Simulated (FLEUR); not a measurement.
**MnBr2: 7 runs along one coordinate**

System: MnBr2 (P-3m1, 3 atoms in the cell).
Method: Kohn-Sham DFT of a periodic cell, PBEsol, all-electron, spin-polarised (FLEUR MaX-R8.1 (later development tree)).

The 7 runs differ only in the geometry, by an even scaling of the cell at fixed fractional positions. The structure derives from an entry of the Crystallography Open Database.

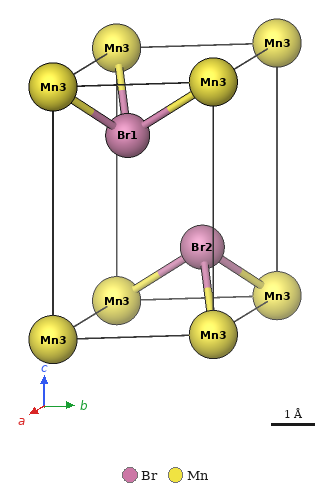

Figure 1. The structure of run 4 (ball-and-stick view of the cell of the calculation, seen slightly off an axis; atoms are numbered from 1 in the order of the input). An atom can appear more than once, as a periodic image.

### Input of run 4
```
<?xml version="1.0" encoding="UTF-8" standalone="no"?>
<fleurInput fleurInputVersion="0.39">
   <comment>
      MnBr2                                                                                               
   </comment>
   <calculationSetup>
      <cutoffs Kmax="4.28" Gmax="13.3" GmaxXC="13.3" numbands="0"/>
      <scfLoop itmax="60" minDistance="0.00001" maxIterBroyd="15" imix="Anderson" alpha="0.05" precondParam="0.0" spinf="2.0" sdNocoIR="T"/>
      <coreElectrons ctail="T" frcor="F" kcrel="0" coretail_lmax="0"/>
      <xcFunctional name="PBEs" relativisticCorrections="F"/>
      <magnetism jspins="2"/>
      <soc l_soc="F" theta="0.0" phi="0.0" spav="F"/>
      <expertModes spex="0" secvar="F"/>
      <geometryOptimization l_f="T" forcealpha="1.0" forcemix="BFGS" epsdisp="0.0005" epsforce="0.0002"/>
      <ldaU l_linMix="F" mixParam="0.05" spinf="1.0"/>
   </calculationSetup>
   <cell>
      <bzIntegration valenceElectrons="49.0" mode="hist" fermiSmearingEnergy="0.00183747">
         <kPointListSelection listName="default-1"/>
         <!-- k-points included here -->
         <xi:include xmlns:xi="http://www.w3.org/2001/XInclude" href="kpts.xml"> </xi:include>
      </bzIntegration>
      <!-- symmetry operations included here -->
      <xi:include xmlns:xi="http://www.w3.org/2001/XInclude" href="sym.xml"> </xi:include>
      <bulkLattice scale="1.0">
         <bravaisMatrix>
            <row-1>    7.2187537959719990     0.0000000000000000     0.0000000000000000</row-1>
            <row-2>   -3.6093768979859995     6.2516241710591984     0.0000000000000000</row-2>
            <row-3>    0.0000000000000000     0.0000000000000000    11.6974047112740003</row-3>
         </bravaisMatrix>
      </bulkLattice>
   </cell>
   <atomSpecies>
      <species name="Bromine (Br)" element="Br" atomicNumber="35">
         <mtSphere radius="2.29" gridPoints="781" logIncrement="0.016"/>
         <atomicCutoffs lmax="9" lnonsphr="9"/>
         <electronConfig flipSpins="F">
            <coreConfig>(1s1/2) (2s1/2) (2p1/2) (2p3/2) (3s1/2) (3p1/2) (3p3/2)</coreConfig>
            <valenceConfig>(3d3/2) (3d5/2) (4s1/2) (4p1/2) (4p3/2)</valenceConfig>
            <stateOccupation state="(4p1/2)" spinUp="0.833333" spinDown="0.833333"/>
            <stateOccupation state="(4p3/2)" spinUp="1.666667" spinDown="1.666667"/>
         </electronConfig>
         <energyParameters s="4" p="4" d="4" f="4"/>
         <lo type="SCLO" l="2" n="3" eDeriv="0"/>
         <lo type="SCLO" l="2" n="3" eDeriv="1"/>
         <lo type="SCLO" l="0" n="4" eDeriv="2"/>
         <lo type="SCLO" l="1" n="4" eDeriv="2"/>
         <lo type="SCLO" l="3" n="4" eDeriv="2"/>
      </species>
      <species name="Manganese 4.001" element="Mn" atomicNumber="25">
         <mtSphere radius="2.29" gridPoints="781" logIncrement="0.016"/>
         <atomicCutoffs lmax="9" lnonsphr="9"/>
         <electronConfig flipSpins="F">
            <coreConfig>(1s1/2) (2s1/2) (2p1/2) (2p3/2)</coreConfig>
            <valenceConfig>(3s1/2) (3p1/2) (3p3/2) (4s1/2) (3d3/2) (3d5/2)</valenceConfig>
            <stateOccupation state="(3d3/2)" spinUp="1.5005" spinDown="0.4995"/>
            <stateOccupation state="(3d5/2)" spinUp="3.0" spinDown="0.0"/>
         </electronConfig>
         <energyParameters s="4" p="4" d="3" f="4"/>
         <lo type="SCLO" l="0" n="3" eDeriv="0"/>
         <lo type="SCLO" l="1" n="3" eDeriv="0"/>
         <lo type="SCLO" l="1" n="3" eDeriv="1"/>
         <lo type="SCLO" l="2" n="3" eDeriv="2"/>
         <lo type="SCLO" l="3" n="4" eDeriv="2"/>
      </species>
   </atomSpecies>
   <atomGroups>
      <atomGroup species="Bromine (Br)">
         <relPos label="                   1">-1.000/3.000 1.000/3.000 -1.000/4.000</relPos>
         <relPos label="                   2">1.000/3.000 -1.000/3.000 1.000/4.000</relPos>
         <force calculate="T" relaxXYZ="TTT"/>
      </atomGroup>
      <atomGroup species="Manganese 4.001">
         <relPos label="                   3">.0000000000 .0000000000 .0000000000</relPos>
         <force calculate="T" relaxXYZ="TTT"/>
      </atomGroup>
   </atomGroups>
   <output dos="F" band="F" slice="F">
      <checks vchk="F" cdinf="F"/>
      <bandDOS minEnergy="-.5*Htr" maxEnergy="0.5*Htr" sigma="0.015" storeEVData="T"/>
      <vacuumDOS vacdos="F" integ="F" star="F" nstars="0" locx1="0.0" locy1="0.0" locx2="0.0" locy2="0.0" nstm="0" tworkf="0.0"/>
      <unfoldingBand unfoldBand="F" supercellX="1" supercellY="1" supercellZ="1"/>
      <plotting iplot="0" polar="F">
         <plot TwoD="T" vec1="  1.0  0.0  0.0" vec2="  0.0  1.0  0.0" vec3="  0.0  0.0  1.0" zero="  0.0  0.0  0.0" file="plot"/>
      </plotting>
      <chargeDensitySlicing numkpt="0" minEigenval="0.0" maxEigenval="0.0" nnne="0" pallst="F"/>
      <specialOutput eonly="F"/>
      <moessbauerParams electricFieldGradient="T" isomerShift="T" coreHyperfine="T" valenceHyperfine="T"/>
      <magneticCircularDichroism mcd="F" energyLo="-10.0" energyUp="0.0"/>
   </output>
  <!-- We include the file relax.xml here to enable relaxations (see documentation) -->
  <xi:include xmlns:xi="http://www.w3.org/2001/XInclude" href="relax.xml"> <xi:fallback/> </xi:include>
</fleurInput>
```

Command:
```bash
inpgen -f crystal.txt -profile fastHighL; mpirun -n 4 fleur_MPI -pe_per_kpt 1
```

Run 5 has the same physical settings and fractional positions; its lattice vectors (Å) are:
```
   3.845299    0.000000    0.000000
  -1.922649    3.330126    0.000000
   0.000000    0.000000    6.230995
```

### Results, with one run withheld

```tsv
run	volume per atom (Å³)	free energy per atom, from the lowest run given (meV)	gap on the mesh (eV)
1	24.511	3.07	1.11
2	25.032	0.00	1.20
3	25.554	0.24	1.29
4	26.075	3.45	1.36
5	26.597	?	?
6	27.118	17.56	1.51
7	27.640	27.91	1.57
```

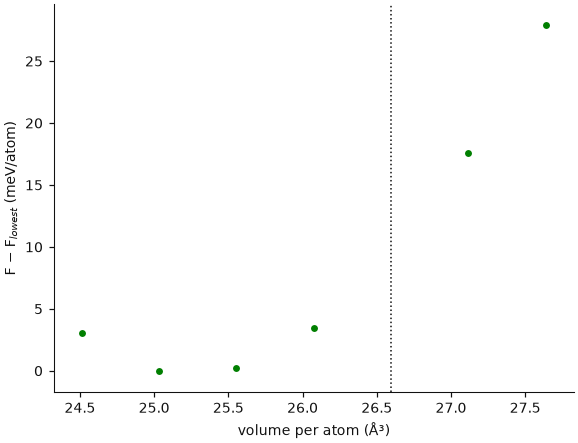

Figure 2. Free energy per atom of the runs given; the dotted line marks run 5.

What should run 5 give?

A cubic polynomial in V^(−2/3) (the Birch–Murnaghan form), fitted to the 6 runs given, misses them by at most 0.01 meV per atom. With x = V^(−2/3) − 0.11409 Å⁻², it reads F = 2.4272 − 2580.5 x + 6.1071e+05 x² + 1.3481e+06 x³ (meV per atom). At run 5 it gives 9.33 meV per atom, and the run itself gives 9.31. The fit has its minimum at 25.250 Å³ per atom, where V d²F/dV² gives 47.1 GPa. Cell shape and fractional positions are held, so this is the stiffness under even scaling; the relaxed bulk modulus wasn't computed and can be far lower in a crystal of layers, chains or molecules like this one. The gap on the mesh goes, without turning, from 1.11 eV in run 1 to 1.57 eV in run 7; run 5 has 1.44 eV. These are gaps of this functional on this mesh, which can miss the band edges; they aren't the measured gap.

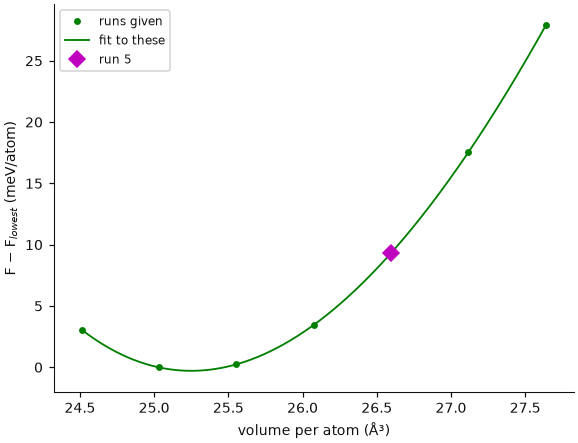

Figure 3. The fit and the withheld run.

### Output (run 5)
```
Welcome to FLEUR        (www.flapw.de)
      MaX-Release 8.1          (www.max-centre.eu)

 ========== k-point set info ==========
 Selected k-point list: default-1
 k-point list type: mesh
 8 x 8 x 5
 Number of k points: 40

 ------------Calculation Setup---------------------------
 Number of MPI-tasks      :            4
 Number of PE/node        :            4
 Number of OMP-threads    :            1
 Using exactly            1  PE per kpt
 k-points in parallel     :            4
 pe's per k-point         :            1
 No of k-point loops      :           10
 Using exactly            1  PE per kpt
 Using exactly            1  PE per kpt
 Using exactly            1  PE per kpt
 Eigenvalue solver        :       lapack
 Number of basis functions:          833
 Approximate size of matrices (H+S) per k-point:         0.010 GB
 --------------------------------------------------------

 Iteration:     1   Distance:       8.69360566 me/bohr^3

 Iteration:     2   Distance:       8.25173764 me/bohr^3

 Iteration:     3   Distance:       2.52515974 me/bohr^3

 Iteration:     4   Distance:       1.20076437 me/bohr^3

 Iteration:     5   Distance:       0.82948691 me/bohr^3

 Iteration:     6   Distance:       0.26287191 me/bohr^3

 Iteration:     7   Distance:       0.29895671 me/bohr^3

 Iteration:     8   Distance:       0.12797525 me/bohr^3

 Iteration:     9   Distance:       0.06835385 me/bohr^3

 Iteration:    10   Distance:       0.04730404 me/bohr^3

 Iteration:    11   Distance:       0.00554406 me/bohr^3

 Iteration:    12   Distance:       0.00385701 me/bohr^3

 Iteration:    13   Distance:       0.00072397 me/bohr^3

 Iteration:    14   Distance:       0.00018911 me/bohr^3

 Iteration:    15   Distance:       0.00009772 me/bohr^3

 Iteration:    16   Distance:       0.00009001 me/bohr^3

 Iteration:    17   Distance:       0.00008054 me/bohr^3

 Iteration:    18   Distance:       0.00002134 me/bohr^3

 Iteration:    19   Distance:       0.00000637 me/bohr^3

 ********************************************************************
 Run finished successfully
 Stop message:
   all done
 ********************************************************************
```

Wall-clock times with 3 atoms in the input: PBEsol equation of state (6 runs), 83 s to 1.8 min each; PBEsol single point, 2.3 min. They ran on 4 MPI ranks of Intel Xeon Platinum 8488C (Sapphire Rapids). This isn't a like-for-like benchmark. The hosts were shared, so the times are rough.
